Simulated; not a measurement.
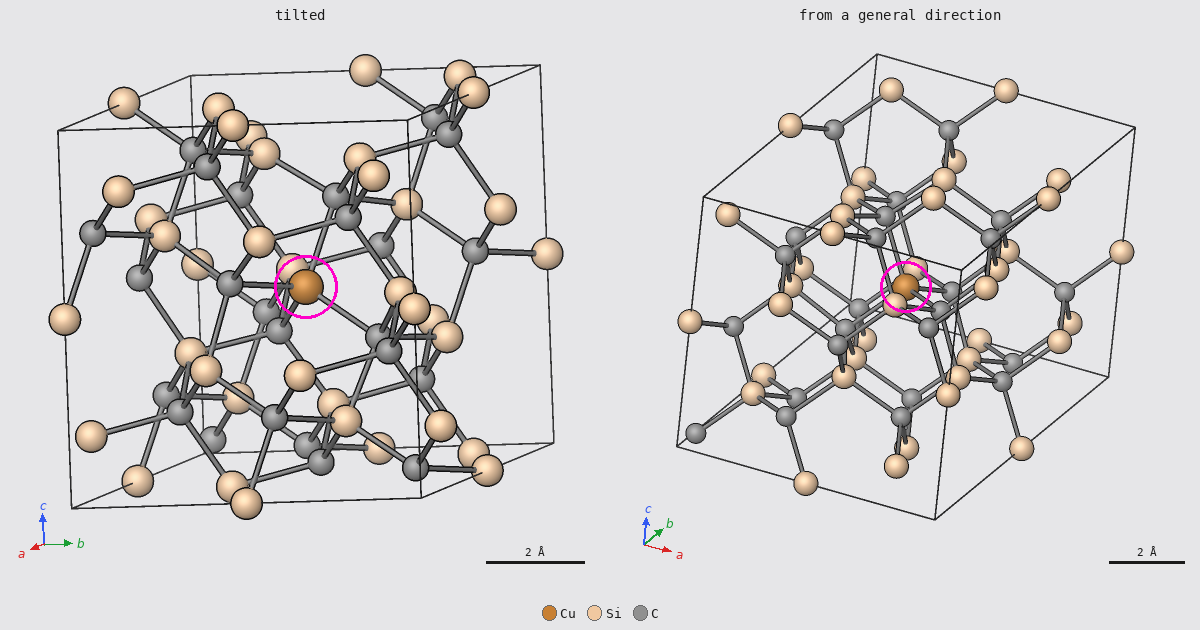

View slightly off an axis and from a general direction, drawn as a ball-and-stick model. The wireframe shows the supercell. The host is SiC, in a cell of 48 sites, and the cell carries a charge of +1. A ring marks the defect's site.

Q: Which defect is modelled here, and what are its neighbours?

A: Copper on a silicon site (a substitutional impurity). It is bonded to four C in a tetrahedral arrangement at about 2.0 Å.

Theory: DFT PBE, scalar-relativistic, plane waves, PAW. Numerical settings: a 420 eV plane-wave basis, a 2×2×2 grid in reciprocal space, Gaussian smearing of 0.01 eV, collinear spins.

Q: Does the defect carry a magnetic moment?

A: Yes, a net moment of 2.0 μB per cell in this solution.

The atoms were relaxed in the host's cell with DFT PBE, scalar-relativistic, plane waves, PAW.

Run time: the PBE relaxation behind this (48 atoms in its input) took 56 s of wall time on 4 threads of AMD EPYC 9R14 (Zen 4), with a peak memory of 1.8 GiB. The machine was shared with other jobs. The program was a development build.
